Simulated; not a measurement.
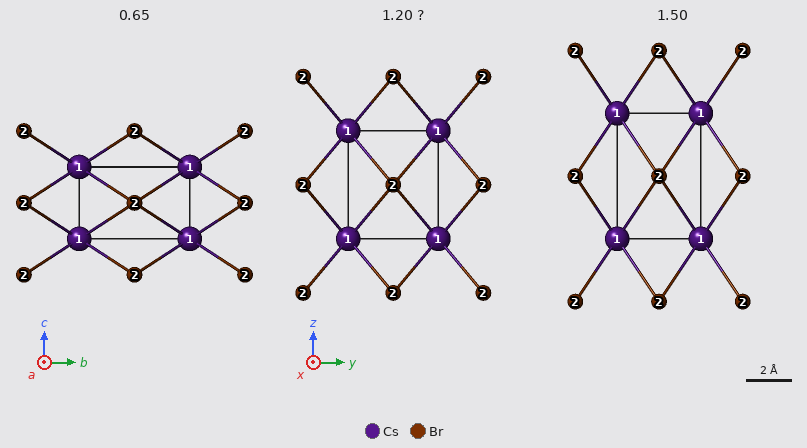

Energy scan for a crystal of CsBr (Pm-3m), in which the ratio of the cell's length along z to its lengths across, counted as 1 for the reference, is changed at fixed volume (a tetragonal or Bain path), with the atoms kept at their fractional coordinates. x, y and z are the Cartesian axes of the input. The picture is a ball-and-stick view of the cell of the calculation, seen along the a axis.

Level of theory: DFT PBE, scalar-relativistic, plane waves, PAW. Set-up: plane-wave cutoff 420 eV; k-point mesh 6 × 6 × 6; occupations gaussian; smearing width 0.05 eV; no spin polarisation. Energies (free energies at the smearing named) are counted from the cell as listed in its source, which wasn't relaxed.

```csv
axial ratio over its reference value,E − E(ref) (meV/atom)
0.650,534
0.707,302
0.780,136
0.850,54
0.920,13
0.960,3
1.000,0
1.050,4
1.100,17
1.200,?
1.300,137
1.414,252
1.500,360
```

Question: Fill in the missing row.

Answer: A straight line between the two neighbours gives 77 meV/atom. A cubic through the four nearest rows (1.050, 1.100, 1.300, 1.414) gives, with Lagrange weights, (−0.4703)(4) + (1.0223)(17) + (0.5632)(137) + (−0.1151)(252) = 64 meV/atom. The calculation gives 64 meV/atom, so the cubic is right to the digits shown and the straight line 13 meV/atom too high, as the curve bends upwards here.

The whole profile:

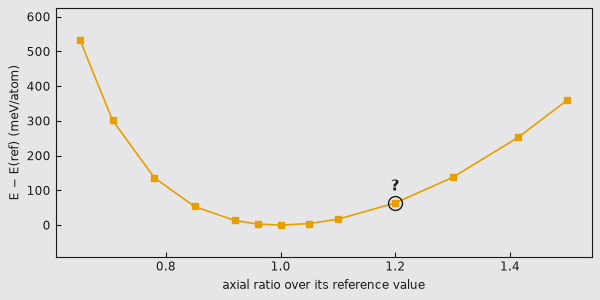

Run times: 13 of the runs behind this (PBE single point; inputs of 2 atoms) took 1.6 to 4.5 s of wall time each (median 3 s), on one thread of Arm Neoverse V1. Launch command: `dft run input.yaml --threads 1 --pin off --max-ram 2560MiB --backend cpu --events-out ev --progress --plain --runs-dir out`. The hosts were shared, so the times are rough. The program was a development build.
